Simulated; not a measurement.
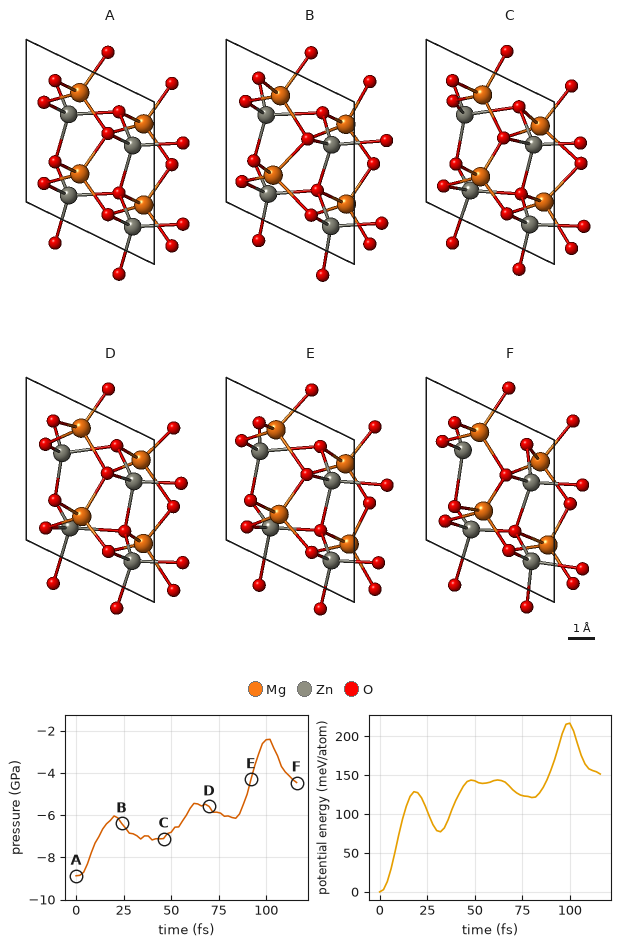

A Born-Oppenheimer molecular dynamics run of a 16-atom cell of MgZnO₂ (set up in P3m1), 116 fs long. Frames (A at 0 fs, B at 24 fs, C at 46 fs, D at 70 fs, E at 92 fs, F at 116 fs) and the history of the run. The picture is a ball-and-stick view of the reduced simulation cell, seen along the a axis. Bonds to atoms that aren't drawn are left out. Lengths and directions refer to the drawn axes.

All numbers below come from DFT PBEsol, scalar-relativistic, plane waves, PAW. Set-up: plane-wave cutoff 420 eV; k-point mesh 2 × 2 × 2; Fermi-Dirac smearing 0.155 eV; volume 1.06 times that of the reference cell; Langevin thermostat (NVT); set temperature 1800 K; time step 2 fs; friction 0.02 per fs.

> What do the frames and curves show?

The mean temperature in the second half is 1276 K (standard deviation 211 K). The potential energy still changes at the end, so equilibrium isn't shown. The potential energy in the second half lies on average 154 meV per atom above the first frame. The mean pressure there is −4.8 GPa. Root-mean-square distances from the starting positions over the second half, with the common drift of all atoms taken out: Zn 0.26 Å, O 0.21 Å, Mg 0.20 Å. The run lasts only 116 fs, too short to tell vibration from diffusion.

The run took 3.6 min on 4 threads of Arm Neoverse N1, with other jobs on the host, peak memory 0.67 GiB.
